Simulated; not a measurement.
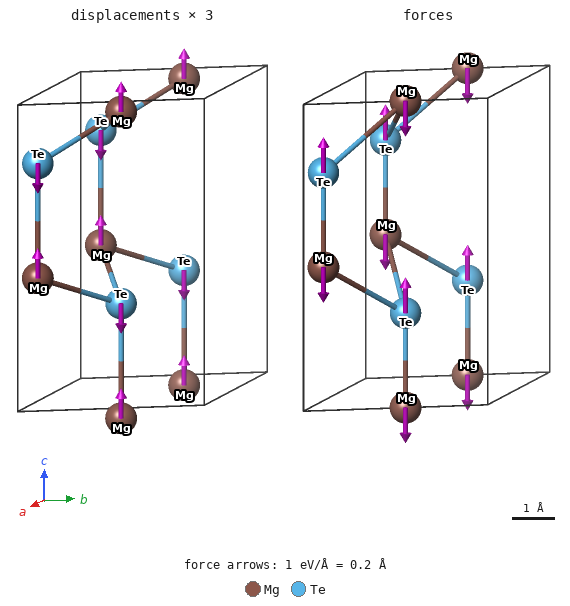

Left: a symmetric starting cell of MgTe (made from another compound by putting Mg in place of Cd), with purple arrows for the displacements applied to it (without the part that the change of the cell carries along). Right: the displaced structure with the computed forces. Besides, the cell is strained by 0.0 % along c and −1.5 % across it (volume −2.9 %). A ball-and-stick model of the cell of the calculation, repeated 2 × 1 × 1 with one cell outlined, seen slightly off an axis.

These are results of DFT PBE, scalar-relativistic, plane waves, PAW, not measurements. Set-up: plane-wave cutoff 420 eV; k-point mesh 9 × 9 × 4; occupations gaussian; smearing width 0.02 eV; no spin polarisation.

How do the forces relate to the distortion?

Atoms are displaced by 0.25 Å relative to the cell. No relaxation follows. The starting cell wasn't computed here and needn't be at equilibrium, so pressure and forces aren't due to the change alone. Among the bonded contacts that change: Mg–Te 2.824 → 2.331 to 2.992 Å. The space group stays P6_3mc (No. 186). The pressure is 4.9 GPa (not all of it need come from the change, since the unchanged cell can be under pressure at this level too). The principal stresses (compression positive) are 17.8 GPa along c and −1.6 GPa across it. The largest forces, 4.4 eV/Å, act on Mg and Te. The forces point straight back along the displacements (cosine −1.00).

Run time: the PBE single point behind this (4 atoms in its input) took 20 s on one thread (processor not recorded). Command: `dft run input.yaml --threads 1 --pin off --max-ram 1331MiB --backend cpu --events-out ev --progress --plain --runs-dir out`. The program was a development build.
